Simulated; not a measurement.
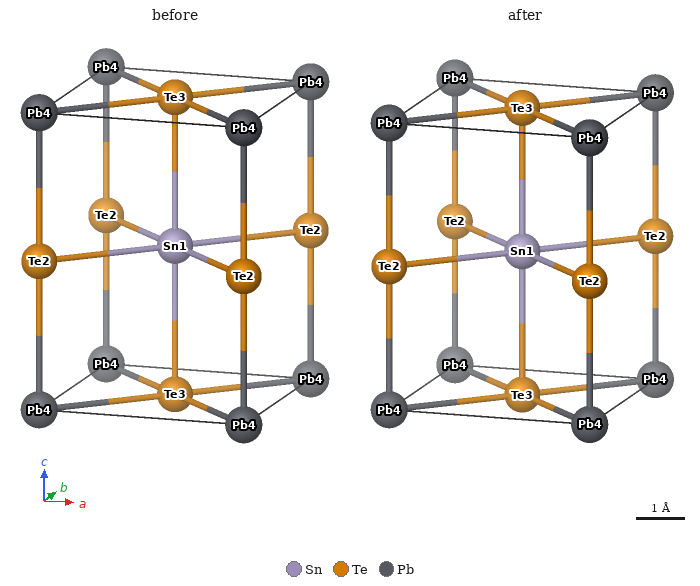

Left: a symmetric starting cell of SnTe2Pb. Right: the same structure after one change, at the same scale. A ball-and-stick model of the cell of the calculation, seen slightly off an axis.

Level of theory: DFT PBE, scalar-relativistic, plane waves, PAW. (plane-wave cutoff 420 eV; k-point mesh 8 × 8 × 6; occupations gaussian; smearing width 0.05 eV; no spin polarisation)

### Which change leads from the left to the right?

The cell is strained by −3.5 % along c and −2.0 % across it (volume −7.3 %), the atoms keeping their fractional coordinates. No relaxation follows. The starting cell wasn't computed here and needn't be at equilibrium, so pressure and forces aren't due to the change alone.

### What does the change do?

The pressure is 4.5 GPa (not all of it need come from the change, since the unchanged cell can be under pressure at this level too). The principal stresses (compression positive) are 5.8 GPa along c and 3.8 GPa across it. All forces vanish by symmetry. Some distances before and after: Sn–Te 3.229 → 3.120 to 3.164 Å, Pb–Te 3.229 → 3.120 to 3.164 Å. The space group stays P4/mmm (No. 123).

Run time: the PBE single point behind this (4 atoms in its input) needed 30 s of wall time on one thread (processor not recorded). Command: `dft run input.yaml --threads 1 --pin off --max-ram 1331MiB --backend cpu --events-out ev --progress --plain --runs-dir out`. The program was a development build.
